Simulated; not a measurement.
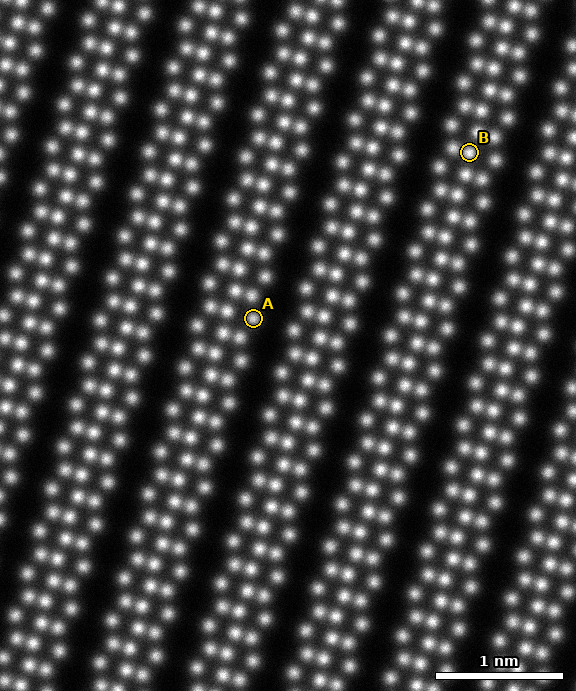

Integrated-DPC-like image of Te2W (Pmn2_1, No. 31) along [010]. Simulated as the projected potential of neutral atoms (B = 0.3 Å²) blurred by a 0.64 Å probe, the thin-sample limit of integrated differential phase contrast. Shot noise was added. Atomic positions: the geometry relaxed with the program, DFT, PAW plane waves, r2scan.

```cif
data_structure
_symmetry_space_group_name_H-M 'Pmn2_1'
_symmetry_Int_Tables_number 31
_cell_length_a 3.5030
_cell_length_b 6.3174
_cell_length_c 15.0880
_cell_angle_alpha 90.000
_cell_angle_beta 90.000
_cell_angle_gamma 90.000
_cell_volume 333.90
loop_
_atom_site_label
_atom_site_type_symbol
_atom_site_symmetry_multiplicity
_atom_site_Wyckoff_symbol
_atom_site_fract_x
_atom_site_fract_y
_atom_site_fract_z
_atom_site_occupancy
W1 W 2 a 0.00000 0.44608 0.01363 1
W2 W 2 a 0.50000 0.08971 0.00113 1
Te1 Te 2 a 0.50000 0.69518 0.91019 1
Te2 Te 2 a 0.00000 0.64976 0.64461 1
Te3 Te 2 a 0.50000 0.15937 0.60449 1
Te4 Te 2 a 0.00000 0.18519 0.87016 1
```

Question: What lies under each ring?

Answer: A: Te (1 Te per 6.32 Å along the beam; about 85 % of the brightest peak). B: W (1 W per 6.32 Å along the beam; the brightest kind). Brightness is counted from the darkest point of the image.

The run behind this (12 atoms in its input) took 21 min (wall time) on 2 threads of Arm Neoverse V1. The command was `dft run input.yaml --threads 2 --pin off --max-ram 3584MiB --backend cpu --events-out ev --progress --plain --runs-dir out`. The host was shared with other jobs. The program was a development build.
